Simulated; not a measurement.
## Zn₄Cd₃S₈ (charge −2): nudged elastic band (part 1 of 2)

System: Zn₄Cd₃S₈ (defect cell, 15 atoms in the cell, total charge −2).
Method: DFT PBEsol, scalar-relativistic, plane waves, PAW, no spin polarisation.

The structure derives from a Materials Project entry. The run did not end well. It belongs to a series of runs on one base structure; here: band between the two ends. Figures and captions count atoms from 1; the log counts them from 0 in places.

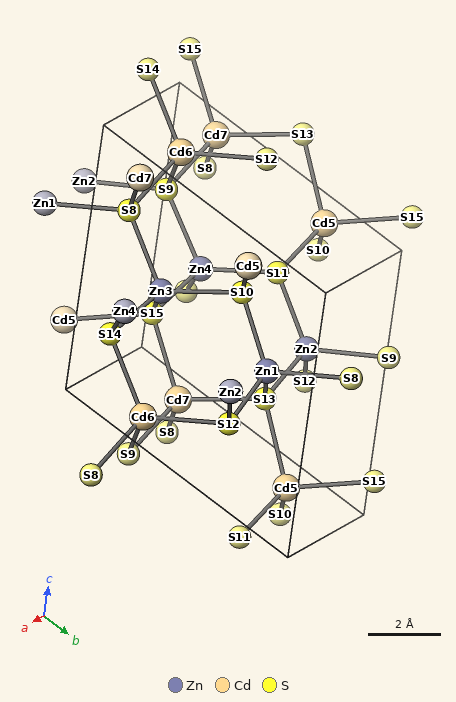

Figure 1. The input geometry (ball-and-stick view of the cell of the calculation, seen slightly off an axis; neighbours outside the cell are drawn fainter; atoms are numbered from 1 in the order of the input).

The input
```yaml
crystal:
  lattice:
    - [0.0, 7.8540179452, 0.0]
    - [7.8540179452, 0.0, 0.0]
    - [-3.9270089726, -3.9270089726, -5.6555102909]
  atoms:
    - { symbol: Zn, position: [0.7615759486, 0.7384240514, 0.5] }
    - { symbol: Zn, position: [0.2384240514, 0.7384240514, 0.5] }
    - { symbol: Zn, position: [0.7615759486, 0.2615759486, 0.5] }
    - { symbol: Zn, position: [0.2384240514, 0.2615759486, 0.5] }
    - { symbol: Cd, position: [0.2369674652, 0.7369674652, -0.0260650697] }
    - { symbol: Cd, position: [0.7630325348, 0.2630325348, 0.0260650697] }
    - { symbol: Cd, position: [0.25, 0.25, 0.0] }
    - { symbol: S, position: [0.8595359484, 0.1131258257, 0.7262516513] }
    - { symbol: S, position: [0.3667157029, 0.1131258257, 0.7262516513] }
    - { symbol: S, position: [0.8507494377, 0.6177616663, 0.7355233326] }
    - { symbol: S, position: [0.3847738949, 0.6177616663, 0.7355233326] }
    - { symbol: S, position: [0.8822383337, 0.6492505623, 0.2644766674] }
    - { symbol: S, position: [0.3868741743, 0.6404640516, 0.2737483487] }
    - { symbol: S, position: [0.8822383337, 0.1152261051, 0.2644766674] }
    - { symbol: S, position: [0.3868741743, 0.1332842971, 0.2737483487] }
total_charge: -2
basis:
  ecutwfc: 420
kpoints:
  mp_grid: { grid: [4, 4, 4] }
hamiltonian:
  xc: pbesol
scf:
  occupations: { method: gaussian, width: 0.05 }
output:
  forces: true
neb:
  images: 5
  f_tol: 0.05
  max_iterations: 5
  order_check: false
  final_atoms:
    - { symbol: Zn, position: [0.7384249271, 0.7384249271, 0.5] }
    - { symbol: Zn, position: [0.2615750729, 0.7384249271, 0.5] }
    - { symbol: Zn, position: [0.7384249271, 0.2615750729, 0.5] }
    - { symbol: Zn, position: [0.2615750729, 0.2615750729, 0.5] }
    - { symbol: Cd, position: [-0.263035378, 0.736964622, -0.0260707559] }
    - { symbol: Cd, position: [0.75, 0.25, 0.0] }
    - { symbol: Cd, position: [0.263035378, 0.263035378, 0.0260707559] }
    - { symbol: S, position: [0.8667168793, 0.1131262874, 0.7262525749] }
    - { symbol: S, position: [0.3595356956, 0.1131262874, 0.7262525749] }
    - { symbol: S, position: [0.8847745017, 0.6177613734, 0.7355227468] }
    - { symbol: S, position: [0.3507482451, 0.6177613734, 0.7355227468] }
    - { symbol: S, position: [0.8868737126, 0.6404643044, 0.2737474251] }
    - { symbol: S, position: [0.3822386266, 0.6492517549, 0.2644772532] }
    - { symbol: S, position: [0.8868737126, 0.1332831207, 0.2737474251] }
    - { symbol: S, position: [0.3822386266, 0.1152254983, 0.2644772532] }
```

Run as:
```bash
dft run input.yaml --threads 4 --pin off --max-ram 9216MiB --backend cpu --events-out ev --progress --plain --runs-dir out
```

What the program printed
```
Warning: neb: disabling space-group detection — the band's intermediate images generally break the endpoint symmetry, so no spatial operation reduces the k-mesh or symmetrises the density, except that a semilocal band can use its path's symmetry ahead of convergence; time reversal is kept, so that k and −k are solved as one point where they differ and the mesh holds both, and exact exchange and, on two spinor components, a DFT+U term hold to it where the run has them: on two components no moment then forms, and a state that bears one, which a typed moment (crystal.atoms[].spin; refused beside efield: under a hybrid functional) reaches, can lie lower, under hf by electronvolts; crystal.symmetry.detect: false (a key that needs symmetry detection or time reversal refuses this as the deck is read) with time_reversal: false beside it drops time reversal too
Engine: dft, x86_64-unknown-linux-gnu
Pseudopotentials: kind: paw
Pseudopotential: Zn, paw, valence charge 12, recommended cutoff 420 eV (normal), Zn.paw
Pseudopotential: Cd, paw, valence charge 20, recommended cutoff 420 eV (normal), Cd.paw
Pseudopotential: S, paw, valence charge 6, recommended cutoff 420 eV (normal), S.paw
Functional definition: PBEsol
  exchange = pbesol_x
  correlation = pbesol_c
parallel-image band execution: 4 concurrent image workers
NEB image 0
Crystal: 15 atoms, lattice volume = 348.864 Å³
Basis set: ecut = 420 eV, 6807 PW (Γ), exchange–correlation on 108×108×108 points (8 copies of the dense FFT grid, shifted against one another)
Bands: 95, of which v1, the nominal top of the filled ones, is band 79 counted from 1 (78 counted from 0)
Symmetry: 1 space group operations
k-points: 36 of 64 (time reversal used)
Non-local potential: Zn, projectors of the file, l = 0: 2, l = 1: 2, l = 2: 3, l = 3: 1
Non-local potential: Cd, projectors of the file, l = 0: 3, l = 1: 2, l = 2: 2, l = 3: 1
Non-local potential: S, projectors of the file, l = 0: 2, l = 1: 2, l = 2: 2
PAW form: soft (Blöchl's): semilocal exchange-correlation on the pseudo side does not see the compensation charge
PAW frozen core: Zn, regenerated for the run's functional, and the local potential with it (the file was generated under x = pbe(κ = 0.804, μ = 0.2195149727645171), c = pbe(β = 0.06672455060314922))
PAW frozen core: Cd, regenerated for the run's functional, and the local potential with it (the file was generated under x = pbe(κ = 0.804, μ = 0.2195149727645171), c = pbe(β = 0.06672455060314922))
PAW frozen core: S, regenerated for the run's functional, and the local potential with it (the file was generated under x = pbe(κ = 0.804, μ = 0.2195149727645171), c = pbe(β = 0.06672455060314922))
PAW one-centre angular grid: Zn, 590 points (default); XC on 64 Gauss nodes
PAW one-centre angular grid: Cd, 590 points (default); XC on 64 Gauss nodes
PAW one-centre angular grid: S, 110 points (default); XC on 64 Gauss nodes
Initial density: superposition of atomic densities (neutral atoms scaled as one to the charged cell's electrons: chi_scale 0, normalization atom), corrected by the library's trained network
Initial wavefunctions: pseudopotential atomic-orbital guess
Functional: x = pbesol(κ = 0.804, μ = 0.12345679012345678), c = pbesol(β = 0.046)
SCF iter   1: F=—  HF=-44756.085968 eV  |F-HF|=—  |Δ(HF+E_count)|=         —  Δρ=6.24e-2  dr2=1.32e1  ethr=1.77e-3  ⟨swp⟩=7.7  Hψ=14581  notcnv=0  defer=32
preconditioner: auto → Resta (q_TF=auto, 2.391 Å⁻¹)  ε∞=6.7  [insulator: Δε(μ)=1.445 eV  Ē_g=9.662 eV  σ=0.050 eV  W_gap=1.00  n_scr=64 (ndim 8)  ℏωp=23.0 eV  f_vac=0.071  D(μ)=0.00/eV (n_scr^D=0)  ε∞_Penn≈6.7]
SCF iter   2: F=—  HF=-44752.297492 eV  |F-HF|=—  |Δ(HF+E_count)|=    3.79e0  Δρ=1.06e-2  dr2=8.15e-1  ethr=1.77e-3  ⟨swp⟩=3.0  Hψ=7380  notcnv=0  defer=288
SCF iter   3: F=—  HF=-44751.924455 eV  |F-HF|=—  |Δ(HF+E_count)|=   3.73e-1  Δρ=9.02e-3  dr2=4.53e-1  ethr=5.16e-4  ⟨swp⟩=3.0  Hψ=5906  notcnv=0  defer=294
SCF iter   4: F=—  HF=-44751.818879 eV  |F-HF|=—  |Δ(HF+E_count)|=   1.06e-1  Δρ=3.61e-3  dr2=1.02e-1  ethr=2.87e-4  ⟨swp⟩=2.0  Hψ=4993  notcnv=0  defer=294
SCF iter   5: F=—  HF=-44751.809481 eV  |F-HF|=—  |Δ(HF+E_count)|=   9.40e-3  Δρ=1.96e-3  dr2=1.73e-2  ethr=6.48e-5  ⟨swp⟩=2.6  Hψ=6044  notcnv=0  defer=289
SCF iter   6: F=—  HF=-44751.807474 eV  |F-HF|=—  |Δ(HF+E_count)|=   2.01e-3  Δρ=5.57e-4  dr2=1.46e-3  ethr=1.09e-5  ⟨swp⟩=2.9  Hψ=5523  notcnv=0  defer=289
SCF iter   7: F=—  HF=-44751.807993 eV  |F-HF|=—  |Δ(HF+E_count)|=   5.19e-4  Δρ=2.06e-4  dr2=3.10e-4  ethr=9.25e-7  ⟨swp⟩=2.1  Hψ=5387  notcnv=0  defer=289
SCF iter   8: F=—  HF=-44751.808037 eV  |F-HF|=—  |Δ(HF+E_count)|=   4.43e-5  Δρ=5.85e-5  dr2=1.35e-5  ethr=1.96e-7  ⟨swp⟩=2.0  Hψ=5093  notcnv=0  defer=289
SCF iter   9: F=—  HF=-44751.807971 eV  |F-HF|=—  |Δ(HF+E_count)|=   6.64e-5  Δρ=3.05e-5  dr2=2.70e-6  ethr=8.52e-9  ⟨swp⟩=2.0  Hψ=5555  notcnv=0  defer=289
SCF iter  10: F=—  HF=-44751.807972 eV  |F-HF|=—  |Δ(HF+E_count)|=   1.23e-6  Δρ=3.09e-5  dr2=2.04e-6  ethr=1.71e-9  ⟨swp⟩=2.0  Hψ=4889  notcnv=0  defer=289
SCF iter  11: F=—  HF=-44751.807971 eV  |F-HF|=—  |Δ(HF+E_count)|=   9.74e-7  Δρ=9.09e-6  dr2=2.31e-7  ethr=1.29e-9  ⟨swp⟩=2.0  Hψ=4604  notcnv=0  defer=289
SCF iter  12: F=-44751.807971 eV  HF=-44751.807971 eV  |F-HF|=5.68e-8  |Δ(HF+E_count)|=   7.56e-9  Δρ=4.99e-6  dr2=5.28e-8  ethr=6.33e-11  ⟨swp⟩=4.0  Hψ=11359  notcnv=0
SCF 1 converged in 12 iterations: F = -44751.807971 eV  dr2 = 5.28e-8
  greatest PAW one-centre occupation: 1.000 electrons in one spin orbital (limit 2), on the Cd atom at site 6 (counted from 0), in its partial waves of l = 0
NSCF: frozen V_eff on 36 k-points
NEB image 6
SCF iter   1: F=—  HF=-44756.086092 eV  |F-HF|=—  |Δ(HF+E_count)|=         —  Δρ=6.24e-2  dr2=1.32e1  ethr=1.77e-3  ⟨swp⟩=7.9  Hψ=14673  notcnv=0  defer=31
SCF iter   2: F=—  HF=-44752.297522 eV  |F-HF|=—  |Δ(HF+E_count)|=    3.79e0  Δρ=1.06e-2  dr2=8.15e-1  ethr=1.77e-3  ⟨swp⟩=3.0  Hψ=7380  notcnv=0  defer=288
SCF iter   3: F=—  HF=-44751.924483 eV  |F-HF|=—  |Δ(HF+E_count)|=   3.73e-1  Δρ=9.02e-3  dr2=4.53e-1  ethr=5.16e-4  ⟨swp⟩=3.0  Hψ=5905  notcnv=0  defer=294
SCF iter   4: F=—  HF=-44751.818924 eV  |F-HF|=—  |Δ(HF+E_count)|=   1.06e-1  Δρ=3.61e-3  dr2=1.02e-1  ethr=2.87e-4  ⟨swp⟩=2.0  Hψ=4993  notcnv=0  defer=294
SCF iter   5: F=—  HF=-44751.809528 eV  |F-HF|=—  |Δ(HF+E_count)|=   9.40e-3  Δρ=1.96e-3  dr2=1.73e-2  ethr=6.48e-5  ⟨swp⟩=2.4  Hψ=6022  notcnv=0  defer=289
SCF iter   6: F=—  HF=-44751.807529 eV  |F-HF|=—  |Δ(HF+E_count)|=   2.00e-3  Δρ=5.55e-4  dr2=1.45e-3  ethr=1.09e-5  ⟨swp⟩=2.9  Hψ=5539  notcnv=0  defer=289
SCF iter   7: F=—  HF=-44751.808041 eV  |F-HF|=—  |Δ(HF+E_count)|=   5.12e-4  Δρ=2.05e-4  dr2=3.09e-4  ethr=9.21e-7  ⟨swp⟩=2.1  Hψ=5387  notcnv=0  defer=289
SCF iter   8: F=—  HF=-44751.808087 eV  |F-HF|=—  |Δ(HF+E_count)|=   4.64e-5  Δρ=5.88e-5  dr2=1.35e-5  ethr=1.96e-7  ⟨swp⟩=2.0  Hψ=5093  notcnv=0  defer=289
SCF iter   9: F=—  HF=-44751.807971 eV  |F-HF|=—  |Δ(HF+E_count)|=   1.16e-4  Δρ=3.49e-5  dr2=3.28e-6  ethr=8.52e-9  ⟨swp⟩=2.0  Hψ=5555  notcnv=0  defer=289
SCF iter  10: F=—  HF=-44751.807972 eV  |F-HF|=—  |Δ(HF+E_count)|=   6.43e-7  Δρ=2.95e-5  dr2=1.93e-6  ethr=2.07e-9  ⟨swp⟩=2.0  Hψ=4827  notcnv=0  defer=289
SCF iter  11: F=—  HF=-44751.807971 eV  |F-HF|=—  |Δ(HF+E_count)|=   7.59e-7  Δρ=1.00e-5  dr2=2.80e-7  ethr=1.22e-9  ⟨swp⟩=2.0  Hψ=4524  notcnv=0  defer=289
SCF iter  12: F=-44751.807971 eV  HF=-44751.807971 eV  |F-HF|=6.75e-8  |Δ(HF+E_count)|=   4.00e-9  Δρ=5.26e-6  dr2=5.89e-8  ethr=6.33e-11  ⟨swp⟩=4.0  Hψ=11099  notcnv=0
SCF 2 converged in 12 iterations: F = -44751.807971 eV  dr2 = 5.89e-8
[... from here on the iterations of each SCF are left out, up to the last one ...]
NSCF: frozen V_eff on 36 k-points
NEB end point (image 0): max|allowed force component| = 7.939e-3 eV/Å (the criterion of neb.relax_end_points is 1.000e-2)
NEB end point (image 6): max|allowed force component| = 7.901e-3 eV/Å (the criterion of neb.relax_end_points is 1.000e-2)
NEB image 1
preconditioner: auto → Resta (q_TF=auto, 2.391 Å⁻¹)  ε∞=6.6  [insulator: Δε(μ)=1.435 eV  Ē_g=9.728 eV  σ=0.050 eV  W_gap=1.00  n_scr=64 (ndim 8)  ℏωp=23.0 eV  f_vac=0.071  D(μ)=0.00/eV (n_scr^D=0)  ε∞_Penn≈6.6]
SCF 3 converged in 12 iterations: F = -44749.447946 eV  dr2 = 8.58e-8
NEB image 2
preconditioner: auto → Resta (q_TF=auto, 2.391 Å⁻¹)  ε∞=6.4  [insulator: Δε(μ)=1.052 eV  Ē_g=9.911 eV  σ=0.050 eV  W_gap=1.00  n_scr=64 (ndim 8)  ℏωp=23.0 eV  f_vac=0.073  D(μ)=0.00/eV (n_scr^D=0)  ε∞_Penn≈6.4]
SCF 4 converged in 13 iterations: F = -44736.588719 eV  dr2 = 2.82e-8
NEB image 3
preconditioner: auto → Resta (q_TF=auto, 2.391 Å⁻¹)  ε∞=6.3  [insulator: Δε(μ)=0.630 eV  Ē_g=10.016 eV  σ=0.050 eV  W_gap=1.00  n_scr=64 (ndim 8)  ℏωp=23.0 eV  f_vac=0.076  D(μ)=0.00/eV (n_scr^D=0)  ε∞_Penn≈6.3]
SCF 5 converged in 13 iterations: F = -44722.080964 eV  dr2 = 2.75e-8
NEB image 4
preconditioner: auto → Resta (q_TF=auto, 2.391 Å⁻¹)  ε∞=6.4  [insulator: Δε(μ)=1.052 eV  Ē_g=9.910 eV  σ=0.050 eV  W_gap=1.00  n_scr=64 (ndim 8)  ℏωp=23.0 eV  f_vac=0.073  D(μ)=0.00/eV (n_scr^D=0)  ε∞_Penn≈6.4]
SCF 6 converged in 13 iterations: F = -44736.588410 eV  dr2 = 2.78e-8
NEB image 5
SCF 7 converged in 13 iterations: F = -44749.447856 eV  dr2 = 1.30e-8
NEB iter   1: max|band force component| = 1.130e2 eV/Å  barrier→ = 29.7270 eV  barrier← = 29.7270 eV  Δτ_max = 0.1989 Å  (88 SCF iters)
NEB image 1
Initial density: handed on by an earlier stage of this run
Initial wavefunctions: those handed on with the density
preconditioner: auto → Resta (q_TF=auto, 2.391 Å⁻¹)  ε∞=5.7  [insulator: Δε(μ)=0.970 eV  Ē_g=10.662 eV  σ=0.050 eV  W_gap=1.00  n_scr=64 (ndim 8)  ℏωp=23.0 eV  f_vac=0.045  D(μ)=0.00/eV (n_scr^D=0)  ε∞_Penn≈5.7]
SCF 8 converged in 10 iterations: F = -44751.135222 eV  dr2 = 3.17e-8
NEB image 2
preconditioner: auto → Resta (q_TF=auto, 2.391 Å⁻¹)  ε∞=5.6  [insulator: Δε(μ)=0.103 eV  Ē_g=10.735 eV  σ=0.050 eV  W_gap=0.86  n_scr=64 (ndim 8)  ℏωp=23.0 eV  f_vac=0.043  D(μ)=0.24/eV (n_scr^D=0)  ε∞_Penn≈5.6]
SCF 9 converged in 10 iterations: F = -44747.511686 eV  dr2 = 6.22e-8
NEB image 3
preconditioner: auto → Resta (q_TF=auto, 2.391 Å⁻¹)  ε∞=5.5  [insulator: Δε(μ)=0.082 eV  Ē_g=10.823 eV  σ=0.050 eV  W_gap=0.71  n_scr=64 (ndim 8)  ℏωp=23.0 eV  f_vac=0.041  D(μ)=0.68/eV (n_scr^D=0)  ε∞_Penn≈5.5]
SCF 10 converged in 10 iterations: F = -44742.069919 eV  dr2 = 7.06e-8
NEB image 4
SCF 11 converged in 10 iterations: F = -44747.511616 eV  dr2 = 6.22e-8
NEB image 5
SCF 12 converged in 10 iterations: F = -44751.135234 eV  dr2 = 3.18e-8
NEB iter   2: max|band force component| = 3.721e1 eV/Å  barrier→ = 9.7381 eV  barrier← = 9.7381 eV  Δτ_max = 0.1764 Å  (50 SCF iters)
[... from here on the SCF iterations and repeated set-up lines of each step are left out, up to the last step ...]
NEB image 1
SCF 13 converged in 9 iterations: F = -44751.465631 eV  dr2 = 7.64e-8
NEB image 2
SCF 14 converged in 9 iterations: F = -44749.360596 eV  dr2 = 6.97e-8
NEB image 3
SCF 15 converged in 10 iterations: F = -44746.320444 eV  dr2 = 3.21e-8
NEB image 4
SCF 16 converged in 9 iterations: F = -44749.360559 eV  dr2 = 7.08e-8
NEB image 5
SCF 17 converged in 9 iterations: F = -44751.465635 eV  dr2 = 7.68e-8
NEB iter   3: max|band force component| = 2.126e1 eV/Å  barrier→ = 5.4875 eV  barrier← = 5.4875 eV  Δτ_max = 0.1185 Å  (46 SCF iters)
NEB image 1
SCF 18 converged in 8 iterations: F = -44751.582174 eV  dr2 = 5.80e-8
NEB image 2
SCF 19 converged in 9 iterations: F = -44750.499504 eV  dr2 = 5.50e-8
NEB image 3
SCF 20 converged in 9 iterations: F = -44749.127244 eV  dr2 = 1.15e-8
NEB image 4
SCF 21 converged in 9 iterations: F = -44750.499493 eV  dr2 = 5.49e-8
NEB image 5
SCF 22 converged in 8 iterations: F = -44751.582176 eV  dr2 = 5.80e-8
NEB iter   4: max|band force component| = 9.547e0 eV/Å  barrier→ = 2.6807 eV  barrier← = 2.6807 eV  Δτ_max = 0.1592 Å  (43 SCF iters)
NEB image 1
preconditioner: auto → Resta (q_TF=auto, 2.391 Å⁻¹)  ε∞=5.7  [insulator: Δε(μ)=1.256 eV  Ē_g=10.623 eV  σ=0.050 eV  W_gap=1.00  n_scr=64 (ndim 8)  ℏωp=23.0 eV  f_vac=0.044  D(μ)=0.00/eV (n_scr^D=0)  ε∞_Penn≈5.7]
SCF 23 converged in 8 iterations: F = -44751.589774 eV  dr2 = 3.31e-8
NEB image 2
preconditioner: auto → Resta (q_TF=auto, 2.391 Å⁻¹)  ε∞=5.7  [insulator: Δε(μ)=0.576 eV  Ē_g=10.575 eV  σ=0.050 eV  W_gap=1.00  n_scr=64 (ndim 8)  ℏωp=23.0 eV  f_vac=0.040  D(μ)=0.00/eV (n_scr^D=0)  ε∞_Penn≈5.7]
SCF 24 converged in 9 iterations: F = -44750.836060 eV  dr2 = 7.74e-8
NEB image 3
preconditioner: auto → Resta (q_TF=auto, 2.391 Å⁻¹)  ε∞=5.7  [insulator: Δε(μ)=0.152 eV  Ē_g=10.581 eV  σ=0.050 eV  W_gap=0.97  n_scr=64 (ndim 8)  ℏωp=23.0 eV  f_vac=0.039  D(μ)=0.07/eV (n_scr^D=0)  ε∞_Penn≈5.7]
SCF 25 converged in 10 iterations: F = -44750.189149 eV  dr2 = 8.26e-9
NEB image 4
SCF 26 converged in 9 iterations: F = -44750.836061 eV  dr2 = 7.73e-8
NEB image 5
iter 1 solved again at ethr=1.52e-5 eV; its pass at ethr=3.10e-3 eV (dr2=2.40e-2 eV) is discarded
SCF iter   1: F=—  HF=-44751.596570 eV  |F-HF|=—  |Δ(HF+E_count)|=         —  Δρ=3.75e-3  dr2=2.54e-2  ethr=1.52e-5  ⟨swp⟩=2.8  Hψ=16620  notcnv=0
SCF iter   2: F=—  HF=-44751.590797 eV  |F-HF|=—  |Δ(HF+E_count)|=   5.77e-3  Δρ=1.79e-3  dr2=5.99e-3  ethr=1.52e-5  ⟨swp⟩=2.0  Hψ=3967  notcnv=0
SCF iter   3: F=—  HF=-44751.590024 eV  |F-HF|=—  |Δ(HF+E_count)|=   7.73e-4  Δρ=4.71e-4  dr2=5.92e-4  ethr=3.79e-6  ⟨swp⟩=2.2  Hψ=5306  notcnv=0
SCF iter   4: F=—  HF=-44751.589911 eV  |F-HF|=—  |Δ(HF+E_count)|=   1.13e-4  Δρ=2.66e-4  dr2=1.82e-4  ethr=3.75e-7  ⟨swp⟩=2.0  Hψ=5084  notcnv=0
SCF iter   5: F=—  HF=-44751.589849 eV  |F-HF|=—  |Δ(HF+E_count)|=   6.24e-5  Δρ=1.13e-4  dr2=4.19e-5  ethr=1.15e-7  ⟨swp⟩=2.0  Hψ=4140  notcnv=0
SCF iter   6: F=—  HF=-44751.589781 eV  |F-HF|=—  |Δ(HF+E_count)|=   6.77e-5  Δρ=3.35e-5  dr2=4.61e-6  ethr=2.65e-8  ⟨swp⟩=2.1  Hψ=5556  notcnv=0
SCF iter   7: F=—  HF=-44751.589780 eV  |F-HF|=—  |Δ(HF+E_count)|=   6.46e-7  Δρ=5.58e-6  dr2=2.39e-7  ethr=2.92e-9  ⟨swp⟩=2.0  Hψ=5538  notcnv=0
SCF iter   8: F=-44751.589780 eV  HF=-44751.589780 eV  |F-HF|=5.87e-9  |Δ(HF+E_count)|=   8.17e-8  Δρ=2.74e-6  dr2=3.31e-8  ethr=6.33e-11  ⟨swp⟩=4.0  Hψ=10304  notcnv=0
SCF 27 converged in 8 iterations: F = -44751.589780 eV  dr2 = 3.31e-8
NEB iter   5: max|band force component| = 4.454e0 eV/Å  barrier→ = 1.6188 eV  barrier← = 1.6188 eV  Δτ_max = 0.2000 Å  (44 SCF iters)
```

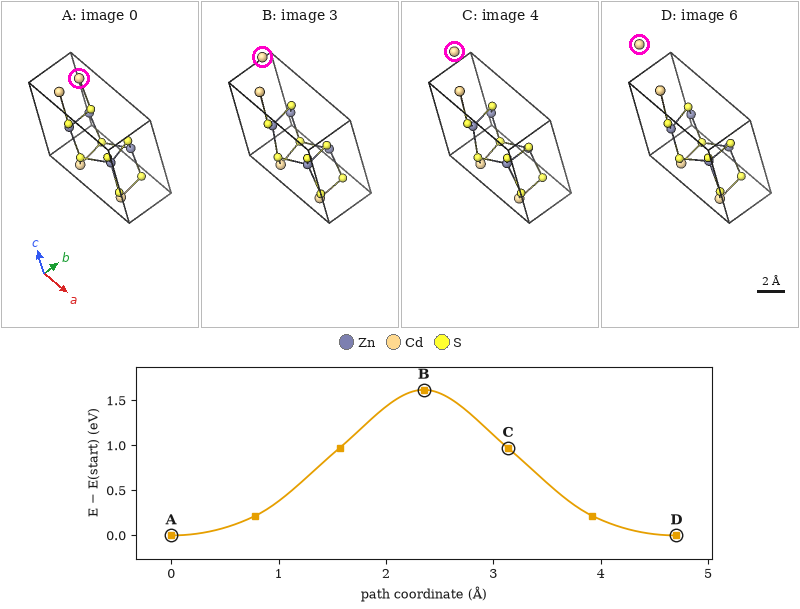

Figure 2. Images of the last band (counted from 0; ball-and-stick, simulation cell, seen slightly off an axis), with the moving atom and its periodic copies ringed, above the energy along the path; the line is a cubic interpolation that uses the forces. The highest image is number 3, 1.619 eV above the start and 1.619 eV above the end; start and end have the same energy. The path is 4.71 Å long, and Cd5 moves most (3.93 Å). The band had not converged after 5 iterations.

```
Step failed. What follows is not a result of the run: it is the report of the last solve that finished, which converged after 8 SCF iterations.
Free energy (F): -44751.589780 eV
Harris-Foulkes:  -44751.589780 eV  (|F-HF|=5.87e-9)
Internal energy: -44751.589780 eV  (E = F + TS)
E sigma→0 (E₀):  -44751.589780 eV
Fermi energy:    6.301048 eV
--- Per-component energies (eV) ---
  E_band       = -1641.591517
  E_kinetic    = 2908.488109
  E_local      = -21775.404982  (includes V_loc(G=0)·N_el)
  E_nonlocal   = 2806.610803
  E_hartree    = 9628.196817
  E_xc         = -1851.099261
  E_vxc        = -1588.959164  (∫ρ·V_xc dr)
  E_paw        = -23882.580196  (= ΣΔE_a)
  E_vpaw       = -3248.727243  (= ΣTr[D̂ρ^β])
  E_aug_tail   = -0.001400  (compensation charges beyond the density's cutoff)
  E_ewald      = -12590.510564
  E_core_change = 4.710893  (= ΣΔE_core)
  E_smearing   = -0.000000  (= −TS)
  E_closure    = -0.000000  (closes the sum)
  E_deformation_potential = -22.945553  (in the stress; not in F)
  Σ components = -44751.589780   (vs F -44751.589780, Δ=0.00e0)
```

The PBEsol path search behind this (15 atoms in its input) lasted 15 min of wall time on 4 threads (processor not recorded). The program was a development build.
